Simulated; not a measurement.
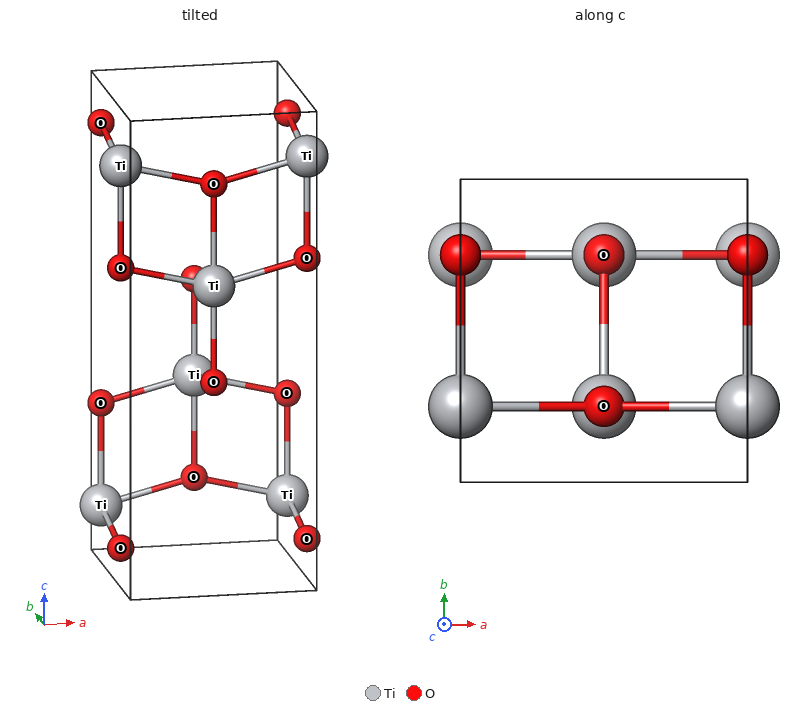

View slightly off an axis and along the c axis, drawn as a ball-and-stick model. The parallelepiped is the conventional unit cell.

TiO$_{2}$, space group Imma (No. 74), a = 3.676 Å, b = 3.880 Å, c = 9.584 Å, α = 90.00°, β = 90.00°, γ = 90.00°. It derives from a structure listed in the Materials Project. The cell was then strained or its atoms displaced on purpose. A calculation with the program used it as input.

This one geometry was computed with an electronic-structure code (DFT, plane waves, PAW) at three levels of theory: r2SCAN, HSE06 and PBE. It was relaxed with r2SCAN and then strained.

> Which level gives the highest pressure at this volume, and what does that say about its equilibrium volume?

Highest: PBE (5.5 GPa), which points to the largest equilibrium volume. Lowest, with the smallest volume: HSE06 (-1.6 GPa). Levels within 0.5 GPa of each other can't be told apart.

> How does the band gap change with the level of theory?

PBE: a gap of 2.19 eV, indirect; r2SCAN: a gap of 2.57 eV, indirect; HSE06: a gap of 3.69 eV, indirect.

> Collect the results in a table.

| level | cutoff (eV) | k-mesh of the run's cell | gap (eV) | pressure (GPa) |
| --- | --- | --- | --- | --- |
| r2SCAN | 500 | 8×8×8 | 2.57 | 0.9 |
| HSE06 | 420 | 4×4×4 | 3.69 | -1.6 |
| PBE | 420 | 8×8×8 | 2.19 | 5.5 |

Gaps are taken on the k-mesh, the band path or extra points of each run.

Wall-clock times with 6 atoms in the input: PBE single point, 8.1 s; r2SCAN single point, 22 s; HSE06 single point, 67 s. They ran on 4 threads of Arm Neoverse V2. Launch command: `dft run input.yaml --threads 4 --pin off --max-ram 4608MiB --backend cpu --events-out ev --progress --plain --runs-dir out`. The times give a sense of scale, and aren't a controlled comparison. The hosts were shared, so the times are rough. The program was a development build.
